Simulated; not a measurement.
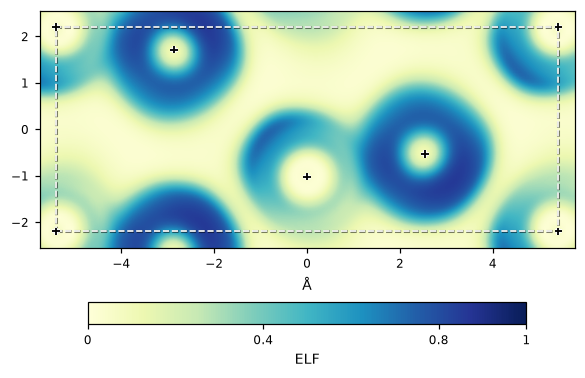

The electron localisation function on a plane through atoms (crosses mark nuclei in the plane).

Theory: DFT, PBE, plane-wave PAW, default files, scalar-relativistic.

Candidates:
A. Si11PO24 (cell with a defect), a = 10.09 Å, b = 10.09 Å, c = 7.31 Å, α = 113.37°, β = 113.37°, γ = 115.16°. Not relaxed (largest force component 1.7 eV/Å); computed pressure about 9 GPa in this cell; the program warned that a starting moment wasn't kept; spin-polarised, but the moments vanished.
B. GeSe, a = 10.82 Å, b = 3.85 Å, c = 4.40 Å, α = 90.00°, β = 90.00°, γ = 90.00°. Space group Pnma.
C. WO2, a = 5.50 Å, b = 4.83 Å, c = 5.59 Å, α = 90.00°, β = 120.68°, γ = 90.00°. Space group P2₁/c; computed pressure about 19 GPa in this cell; the program warned that a starting moment wasn't kept; spin-polarised, but the moments vanished.

Which system is this?

Candidate B: GeSe on the (010) plane of the conventional cell, which holds Ge and Se. Ge–Se (2.58 Å): the ELF is about 0.70 at the midpoint.

Time and hardware: 3 timed runs behind this (inputs of 8 to 36 atoms) took 2.4 to 6.1 min of wall time each, on 1 to 4 threads of Intel Xeon 6975P-C (Granite Rapids) or Intel Xeon Platinum 8259CL (Skylake/Cascade Lake). The hosts were shared with other jobs. The program was a development build.
